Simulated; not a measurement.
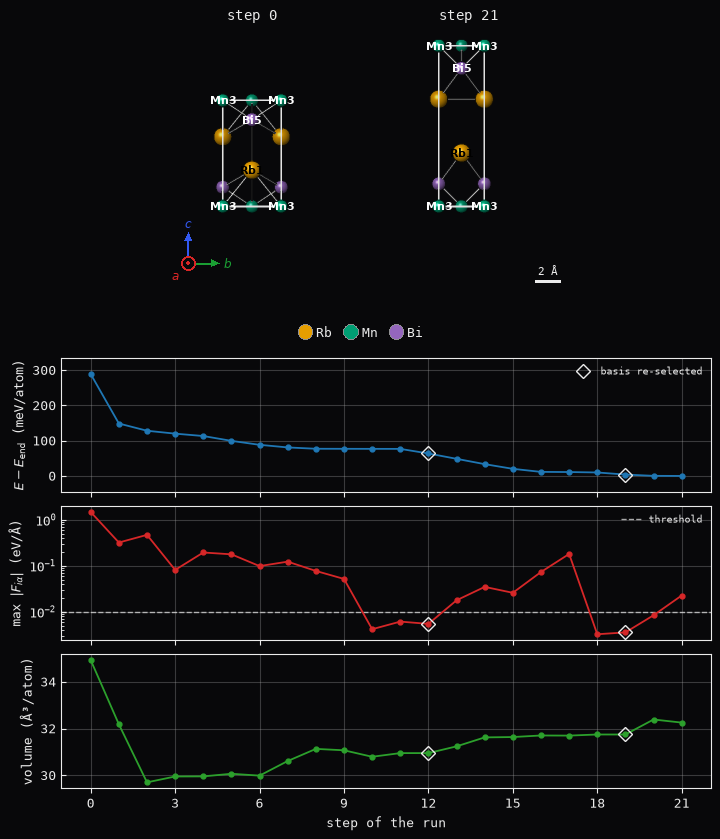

First and last geometry of a relaxation of solid RbMnBi (set up in P4/nmm), with the history of the run. A ball-and-stick model of the cell of the calculation, seen along the a axis.

Case: no spin polarisation.

These are results of DFT PBE, scalar-relativistic, plane waves, PAW, not measurements.

Input file:
```yaml
crystal:
  lattice:
    - [4.871004, 0.0, 0.0]
    - [0.0, 4.871004, 0.0]
    - [0.0, 0.0, 8.83241]
  atoms:
    - { symbol: Rb, position: [0.0, 0.5, 0.342823] }
    - { symbol: Rb, position: [0.5, 0.0, 0.657177] }
    - { symbol: Mn, position: [0.0, 0.0, 0.0] }
    - { symbol: Mn, position: [0.5, 0.5, 0.0] }
    - { symbol: Bi, position: [0.0, 0.5, 0.818763] }
    - { symbol: Bi, position: [0.5, 0.0, 0.181237] }
basis:
  ecutwfc: 420
kpoints:
  mp_grid: { grid: [8, 8, 4] }
hamiltonian:
  xc: pbe
scf:
  occupations: { method: gaussian, width: 0.1 }
  lower_state_search: "off"
output:
  forces: true
  stress: true
  eigenvalues: true
  write_density: true
  write_potential: true
  elf: true
  volumetric_format: npy
relax:
  adjacent_minimum: "off"
  f_tol: 0.01
  max_steps: 60
  cell: { stress_tol: 0.05 }
```

Launched with:
```bash
dft run input.yaml --threads 1 --pin off --max-ram 2560MiB --backend cpu --events-out ev --progress --plain --runs-dir out
```

**What do the curves and the structures tell?**

The run was cut off at its time limit before the relaxation converged, so the last structure is only a point on the way. Over 19 accepted moves (21 points after the start) the energy falls by 289 meV per atom. The largest force component goes from 1.5 to 0.023 eV/Å. Pressure: −5.72 GPa at the start and 0.12 GPa at the end. At 2 points the geometry stayed and the basis and grid were re-selected for the new cell (energy shift of 13.1 meV per atom at most each time). The largest moves relative to the cell, 0.54 Å, are those of Bi5 and Bi6. Bi6 goes along −c. By element the largest moves are Bi 0.54 Å, Rb 0.14 Å. Mn stays in place. Cell: a = b 4.871 → 3.802 Å (−22.0 %), c 8.832 → 13.391 Å (+51.6 %). Volume −7.7 %. Some distances before and after: Rb1–Bi5 4.204 → 7.051 Å, Rb1–Bi5 (another image) 4.629 → 6.340 Å, Rb1–Rb1 4.871 → 3.802 Å, Rb1–Mn3 3.886 → 4.842 Å. New near contacts form: Mn3–Mn4 (3.44 → 2.69 Å). Near contacts open: Rb1–Bi5 (4.20 → 7.05 Å), Rb2–Bi6 (4.20 → 7.05 Å). Among the angles between lasting bonds that change: Bi6–Rb1–Bi6 135.0° → 92.6°, Bi5–Mn4–Bi5 113.4° → 90.5°, Bi6–Rb1–Bi6 81.6° → 61.5°. The space group stays P4/nmm (No. 129). The run took 11 min on 1 thread of Arm Neoverse V2, with other jobs on the host, peak memory 0.68 GiB.

```csv
step,"E − E(0), meV/atom","largest force component, eV/Å","pressure, GPa","volume, Å³/atom",note
0,0.00,1.4868,-5.72,34.927,
1,-140.22,0.3214,-2.58,32.183,
2,-160.75,0.4722,1.35,29.698,
3,-168.98,0.0815,0.20,29.949,
4,-175.71,0.1952,-0.14,29.953,
5,-189.43,0.1780,-0.43,30.065,
6,-200.68,0.0988,0.26,29.986,
7,-208.05,0.1234,0.51,30.611,
8,-211.82,0.0775,-0.06,31.129,
9,-211.97,0.0519,-0.14,31.069,
10,-212.11,0.0042,0.14,30.792,
11,-212.20,0.0061,0.01,30.949,
12,-225.25,0.0055,0.65,30.949,"same geometry, new basis"
13,-240.35,0.0178,0.62,31.238,
14,-255.46,0.0348,0.35,31.621,
15,-268.75,0.0259,0.43,31.636,
16,-277.40,0.0735,0.05,31.703,
17,-277.83,0.1813,0.27,31.698,
18,-279.07,0.0032,0.02,31.745,
19,-285.03,0.0036,0.34,31.745,"same geometry, new basis"
20,-288.62,0.0084,0.03,32.386,
21,-288.91,0.0226,0.12,32.254,
```
